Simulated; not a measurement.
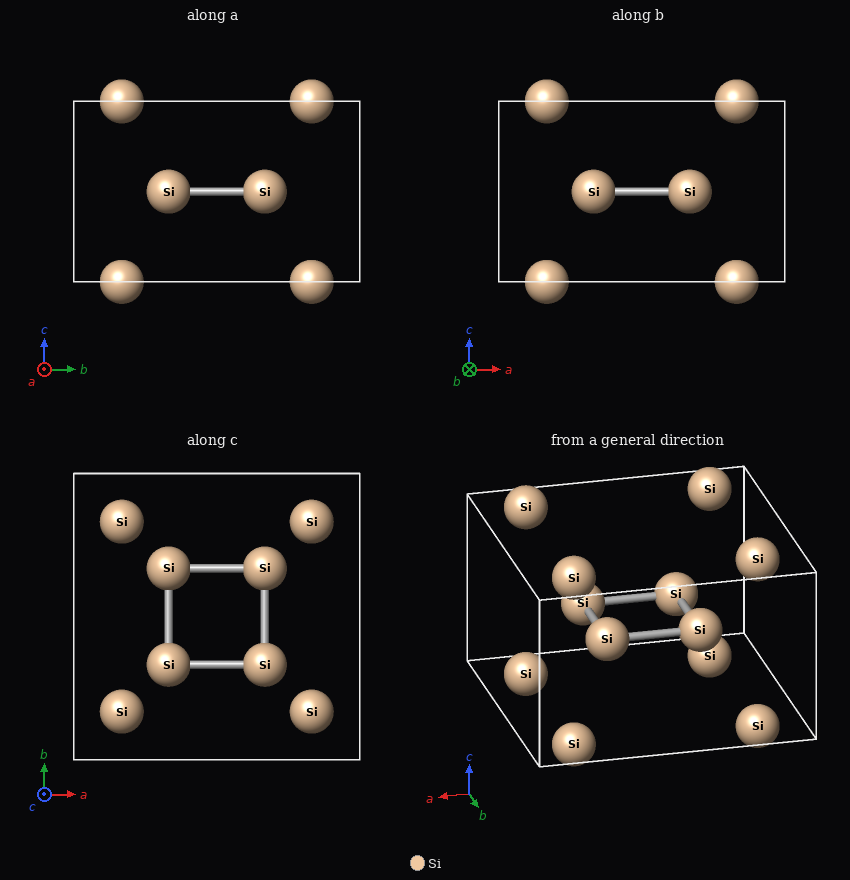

Crystal structure, ball-and-stick style, seen along the a axis, along the b axis, along the c axis and from a general direction. One conventional unit cell is framed, with atoms on its boundary repeated.

The lattice constants are a = 6.60 Å, b = 6.60 Å, c = 4.16 Å, α = 90.00°, β = 90.00°, γ = 90.00°.

Sticks join Si–Si up to 2.58 Å (cut-off distances).

What is the cell content?

8 (silicon), counting shared atoms by their share.

Which Bravais lattice does it have?

Body-centred tetragonal.

Identify the space group.

I4/mmm (No. 139), with Si on 8h.

It goes back to a structure listed in the Materials Project. The cell was then strained or its atoms displaced on purpose. The program was used for an electronic-structure calculation on it.

At this level of theory the cell isn't at rest (force components up to 2.5 eV/Å), so its distances can differ from those at equilibrium, the more so the softer the solid.

Cost: the PBE single point behind this (4 atoms in its input) took 16 s of wall time on one thread (processor not recorded). Command: `dft run input.yaml --threads 1 --pin off --max-ram 1331MiB --backend cpu --events-out ev --progress --plain --runs-dir out`. The program was a development build.
